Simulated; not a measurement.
```xyz
8
Lattice="3.6300 0.0000 0.0000 -1.8150 3.1437 0.0000 0.0000 0.0000 17.7755" Properties=species:S:1:pos:R:3 pbc="T T T"
Ga    0.0000    2.0958    3.2081
Ga    1.8150    1.0479   12.0958
Ga    0.0000    2.0958    5.6796
Ga    1.8150    1.0479   14.5673
S     0.0000    2.0958   11.0131
S     1.8150    1.0479    2.1254
S     0.0000    2.0958   15.6500
S     1.8150    1.0479    6.7623
```

Space group P6₃/mmc; a structure taken from a database or generated by program, which may or may not match a known phase.

Computed with DFT PBE, scalar-relativistic, plane waves, PAW.

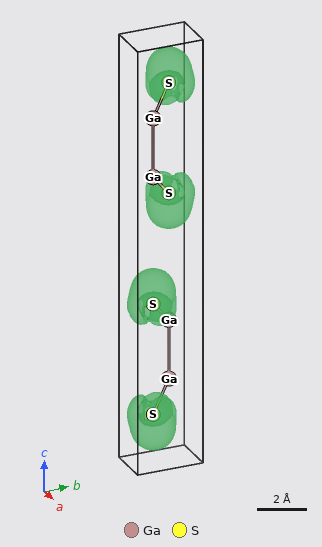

GaS. Isosurface of the electron localisation function at 0.8 (green), seen slightly off an axis. Only the valence region is drawn (cores and ρ < 0.01 e/Å³ removed). Sticks mark near contacts.

Core electrons are frozen (PAW), and the valence fields are smoothed inside the atomic spheres.

Where are the electrons localised?

Answer. The surface consists of four regions wrapped around S (the valence shell of each), counted in one cell of 8 atoms. Any copies at cell faces, edges or corners count once. Profiles from the grid: Ga–S (2.36 Å): the ELF peaks at about 0.90 in the valence shell of S, 0.8 Å from its nucleus, and is about 0.65 at the midpoint. Ga–Ga (2.47 Å): the ELF peaks at about 0.75 between the atoms.

Which way does charge flow, and how much by Bader's partition?

Answer. Electrons move from Ga towards S. Bader charges: Ga +0.82 and S −0.82 e.

Does the calculation give a band gap?

Answer. It is gapped, with a Kohn–Sham gap of 2.0 eV on the k-point mesh (the band edges may lie off the mesh, which would make the gap smaller).

Cost: a run of the PBE single point behind this (8 atoms in its input) took 4.8 min on one thread of Intel Xeon Platinum 8259CL (Skylake/Cascade Lake), with a peak memory of 1.1 GiB. The command was `dft run input.yaml --threads 1 --pin off --max-ram 2560MiB --backend cpu --events-out ev --progress --plain --runs-dir out`. The host was shared, so the time is rough. The program was a development build.
